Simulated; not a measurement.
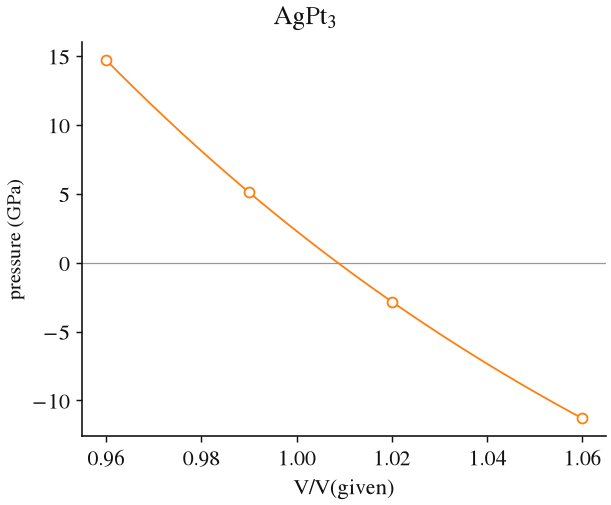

Plotted: pressure against V/V(given) for AgPt₃, space group Pm-3m (No. 221).

Starting cell:
```
Ag Pt
1.0
     3.90000    0.00000    0.00000
     0.00000    3.90000    0.00000
     0.00000    0.00000    3.90000
Ag Pt
1 3
Direct
  0.00000 0.00000 0.00000
  0.00000 0.50000 0.50000
  0.50000 0.00000 0.50000
  0.50000 0.50000 0.00000
```

Method: periodic Kohn-Sham DFT of a crystal at fixed atoms, scaled to the stated factor times the given cell; pressure positive in compression. Level: LDA.

- method: frozen-core PAW
- relativity: scalar
- k mesh: 9×9×9
- occupations: Fermi–Dirac
- smearing width: 0.08 eV
- wave cutoff: 420 eV
- PAW set: soft_2

V(given) is 14.83 Å³/atom.

Q: What does the pressure do across the range?

A: It falls from 14.7 GPa at V/V(given) 0.96 to −11.3 GPa at 1.06, and changes sign near 1.01.

Keep in mind: PAW files made with PBE; field gradient without spin-orbit coupling on heavy atoms; no gap: field gradients move with the k mesh; no spin-orbit coupling on heavy atoms.

The computed values:

| V/V(given) | pressure (GPa) |
| --- | --- |
| 0.96 | 14.7 |
| 0.99 | 5.1 |
| 1.02 | −2.8 |
| 1.06 | −11.3 |

Time and hardware: 4 timed runs behind this (inputs of 4 atoms) needed 5.2 to 7.4 s of wall time each, on one thread of Arm Neoverse V2. Launch command: `dft run input.yaml --threads 1 --pin off --max-ram 4096MiB --backend cpu --events-out ev --progress --plain --runs-dir out`. The hosts were shared, and the program was a development build.
